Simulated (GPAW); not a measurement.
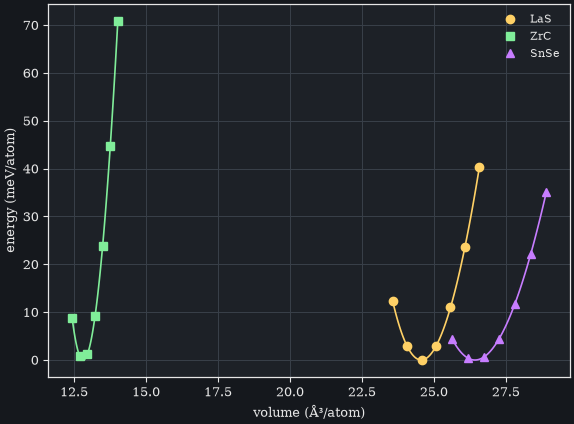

The picture above shows the energy against volume, with one curve for each compound, for LaS, SnSe and ZrC (all in space group Fm-3m (No. 225)).

Method: PAW DFT in plane waves, on a grid or in atomic orbitals, no spin polarisation; energies at scaled volumes of the given cell, shape and fractions fixed, counted from the fit's minimum, third-order Birch-Murnaghan fit (GPAW 26.7.0). Level: C09-vdW.

- occupations: Fermi–Dirac
- smearing width: 0.05 eV
- potentials: GPAW PAW data sets (gpaw data 1.2.1)

Settings that differ: LaS: wave cutoff 800 eV, k mesh 6×6×6; ZrC: wave cutoff 800 eV, k mesh 8×8×8; SnSe: wave cutoff 600 eV, k mesh 6×6×6.

Order the curves by fitted equilibrium volume, smallest first.

Answer. ZrC 12.817, LaS 24.563, SnSe 26.428 Å³/atom.

Order the curves by fitted bulk modulus, smallest first.

Answer. SnSe 56.5, LaS 90.7, ZrC 233.7 GPa.

Caveats: compensation charges of f shells cut short (LaS).

Run times: 3 timed runs behind this (C09-vdW equation of state; inputs of 2 atoms) took 71 s to 2 min of wall time each, on one thread of Arm Neoverse V1 or Arm Neoverse V2. The hosts were shared, so the times are rough.
